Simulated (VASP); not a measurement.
## Energy of YAs along an even scaling of the cell

System: YAs (Fm-3m, 2 atoms in the cell).
Method: Kohn-Sham DFT of a periodic cell, PBE, VASP PAW PBE potentials, recommended, no spin polarisation (VASP 6.6.1).

The 7 runs differ only in the geometry, by an even scaling of the cell at fixed fractional positions. The structure derives from an entry of the Crystallography Open Database.

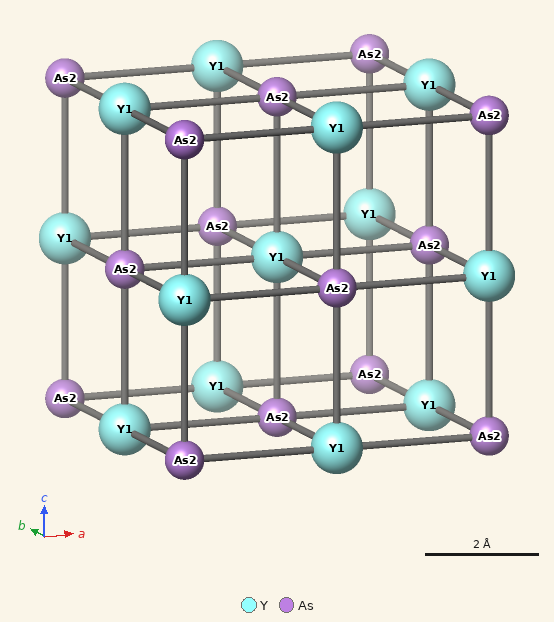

Figure 1. The structure of run 4 (ball-and-stick view of the cell 4 times as large as that of the calculation, set on its symmetry axes, seen slightly off an axis; atoms are numbered from 1 in the order of the input).

## INCAR of run 4
```
SYSTEM = YAs
PREC = Accurate
ENCUT = 520
EDIFF = 1E-7
ISMEAR = -1
SIGMA = 0.05
LREAL = .FALSE.
LASPH = .TRUE.
NELM = 80
ALGO = Normal
ISIF = 2
LWAVE = .FALSE.
LCHARG = .FALSE.
GGA = PE
NBANDS = 15
```

## KPOINTS of run 4
```
Automatic mesh
0
G
  8 8 8
  0 0 0
```

## POSCAR of run 4
```
YAs
1.0
    0.0000000000      2.9050000000      2.9050000000
    2.9050000000      0.0000000000      2.9050000000
    2.9050000000      2.9050000000      0.0000000000
Y As
1 1
Direct
    0.5000000000      0.5000000000      0.5000000000
    0.0000000000      0.0000000000      0.0000000000
```

Command:
```bash
cat potpaw_PBE.64/Y_sv/POTCAR potpaw_PBE.64/As/POTCAR > POTCAR
mpirun -np 1 vasp_std > vasp.out
```

Run 2 has the same physical settings and fractional positions; its lattice vectors (Å) are:
```
   0.000000    2.865738    2.865738
   2.865738    0.000000    2.865738
   2.865738    2.865738    0.000000
```

## Results, with one run withheld

| run | volume per atom (Å³) | free energy per atom, from the lowest run given (meV) | pressure (GPa) |
| --- | --- | --- | --- |
| 1 | 23.044 | 29.99 | 6.17 |
| 2 | 23.535 | ? | ? |
| 3 | 24.025 | 4.46 | 2.29 |
| 4 | 24.515 | 0.00 | 0.63 |
| 5 | 25.006 | 0.37 | −0.86 |
| 6 | 25.496 | 5.09 | −2.21 |
| 7 | 25.986 | 13.74 | −3.44 |

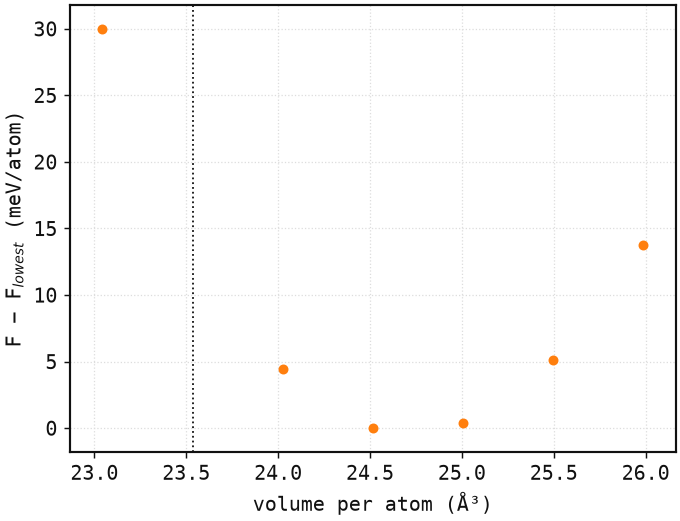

Figure 2. Free energy per atom of the runs given; the dotted line marks run 2.

What should run 2 give?

A cubic polynomial in V^(−2/3) (the Birch–Murnaghan form), fitted to the 6 runs given, misses them by under 0.01 meV per atom. With x = V^(−2/3) − 0.11808 Å⁻², it reads F = −0.35148 + 448.73 x + 9.5126e+05 x² + 5.2904e+05 x³ (meV per atom). At run 2 it gives 14.25 meV per atom, and the run itself gives 14.26. The slope of the fit gives a pressure −dF/dV of 4.13 GPa there, and the run prints 4.13 GPa. The fit has its minimum at 24.719 Å³ per atom, where V d²F/dV² gives 76.1 GPa: the bulk modulus at this level, since symmetry fixes the shape and the positions.

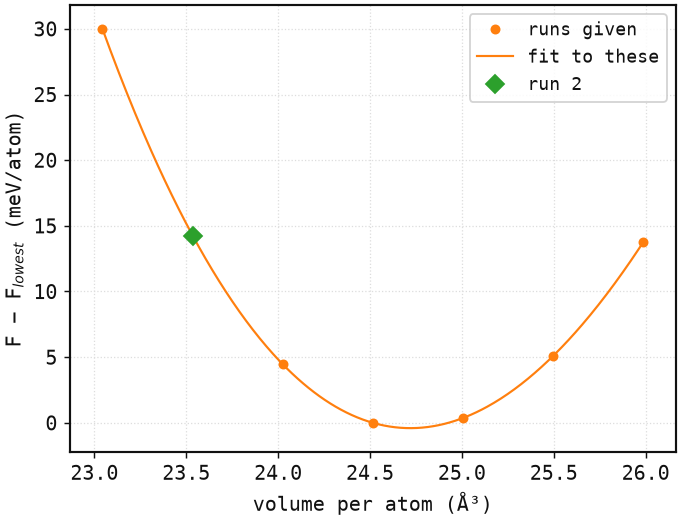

Figure 3. The fit and the withheld run.

## OSZICAR and lines of OUTCAR (run 2)
```
N       E                     dE             d eps       ncg     rms          rms(c)
DAV:   1     0.473514420118E+02    0.47351E+02   -0.77571E+03   870   0.995E+02
DAV:   2    -0.118166080463E+02   -0.59168E+02   -0.55059E+02  1192   0.203E+02
DAV:   3    -0.150948657198E+02   -0.32783E+01   -0.32504E+01  1388   0.326E+01
DAV:   4    -0.151756130907E+02   -0.80747E-01   -0.80724E-01  1014   0.456E+00
DAV:   5    -0.151774485402E+02   -0.18354E-02   -0.18354E-02  1177   0.515E-01    0.293E+01
DAV:   6    -0.142688702059E+02    0.90858E+00   -0.10976E+00   928   0.643E+00    0.214E+01
DAV:   7    -0.142292777925E+02    0.39592E-01   -0.50545E-01  1213   0.444E+00    0.558E+00
DAV:   8    -0.142088740636E+02    0.20404E-01   -0.99156E-02   961   0.209E+00    0.337E-01
DAV:   9    -0.142082137008E+02    0.66036E-03   -0.63080E-03   926   0.584E-01    0.204E-01
DAV:  10    -0.142081897968E+02    0.23904E-04   -0.30126E-04  1094   0.153E-01    0.192E-01
DAV:  11    -0.142082091879E+02   -0.19391E-04   -0.55571E-05   966   0.631E-02    0.706E-02
DAV:  12    -0.142082065833E+02    0.26045E-05   -0.26334E-06  1108   0.142E-02    0.272E-02
DAV:  13    -0.142082054769E+02    0.11064E-05   -0.46746E-07  1320   0.434E-03    0.495E-03
DAV:  14    -0.142082053627E+02    0.11426E-06   -0.20465E-08   568   0.122E-03    0.788E-04
DAV:  15    -0.142082053082E+02    0.54442E-07   -0.33829E-09   491   0.584E-04
   1 F= -.14208205E+02 E0= -.14207177E+02  d E =-.205743E-02
[... from OUTCAR:]
  free energy    TOTEN  =       -14.20820531 eV
  energy without entropy =      -14.20614787  energy(sigma->0) =      -14.20717659
 E-fermi :   4.2006     XC(G=0): -10.1673     alpha+bet :-11.1719
  free  energy   TOTEN  =       -14.2082053082 eV
  energy  without entropy=      -14.2061478738  energy(sigma->0) =      -14.20717659
```

Wall-clock times with 2 atoms in the input: PBE single point, 19 s; PBE equation of state (6 runs), 23 to 26 s each. They ran on one MPI rank of Intel Xeon Platinum 8488C (Sapphire Rapids). Each time covers all that its run computed. The hosts were shared with other jobs.
